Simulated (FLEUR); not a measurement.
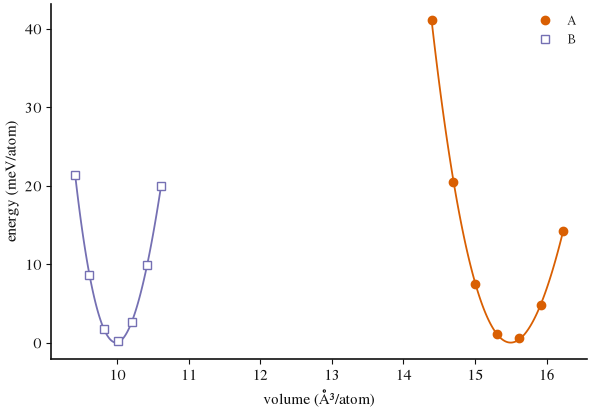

The figure compares two calculations of the energy against volume, each curve from its own zero. The first is for FeO, space group Fm-3m (No. 225).

The cell holds 2 atoms.

Method: all-electron LAPW DFT, collinear spins; energies at scaled volumes of the given cell, shape and fractions fixed, counted from the fit's minimum, third-order Birch-Murnaghan fit (FLEUR MaX-R8.1 (later development tree)). Level: PBE, collinear spin.

- k mesh: 11×11×11
- occupations: Fermi–Dirac
- smearing width: 0.05 eV
- potentials: all electron
- program settings: basis FLAPW, kmax 4.4 1/bohr

In the second, Fe is replaced by Ce on all its sites, which gives CeO in the same structure. The second calculation uses k mesh 9×9×9.

Which of A and B is the second calculation, and what did the change do?

A. The equilibrium volume rises from 9.98 to 15.50 Å³/atom (+55 %) and the bulk modulus falls from 184 to 144 GPa (−22 %).

For CeO, limits of the calculation: may lie on a higher state.

V0 and the bulk modulus come from third-order Birch–Murnaghan fits.
